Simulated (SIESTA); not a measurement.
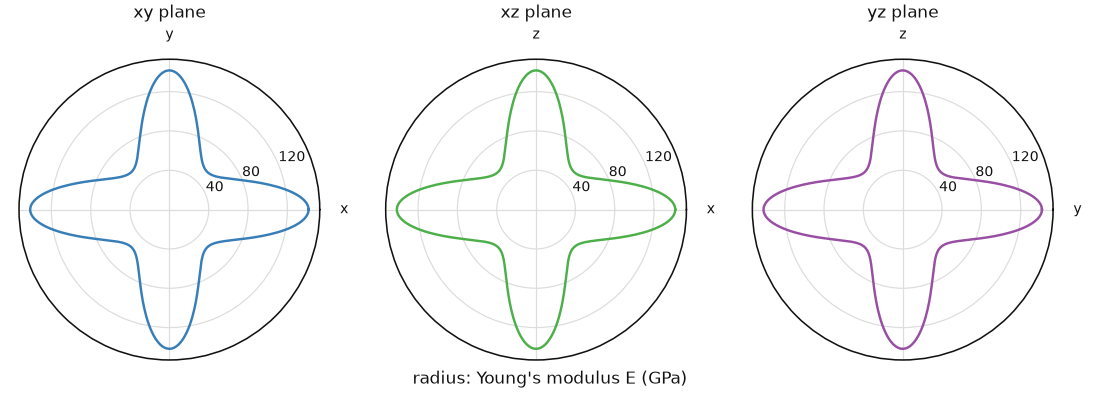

The picture above shows the Young's modulus as a function of direction in the xy, xz and yz planes.

How it was computed, with SIESTA 5.4.2: DFT in numerical atomic orbitals with pseudopotentials, no spin polarisation; elastic constants in Voigt order on the axes of the given cell. Level: PBEsol.

**For which of these solids was it computed?**
A. Sb, R-3m (No. 166), 30.4 Å³/atom
B. SnTe, Fm-3m (No. 225), 31.5 Å³/atom
C. AlN, Fm-3m (No. 225), 8.4 Å³/atom

B, SnTe: E along x, y, z: 142, 142, 142 GPa. The others give: Sb, E along x, y, z: 58.8, 58.4, 44.4 GPa; AlN, E along x, y, z: 381, 381, 381 GPa.

For AlN, limits of the calculation: mulliken charges of long orbitals.

For Sb, limits of the calculation: mulliken charges of long orbitals.

For SnTe, limits of the calculation: mulliken charges of long orbitals.

Run times: 14 timed runs behind this (inputs of 2 atoms) took 25 s to 17 min of wall time each (median 25 s), on one thread of various Arm Neoverse and Intel Xeon processors. The hosts were shared, so the times are rough.
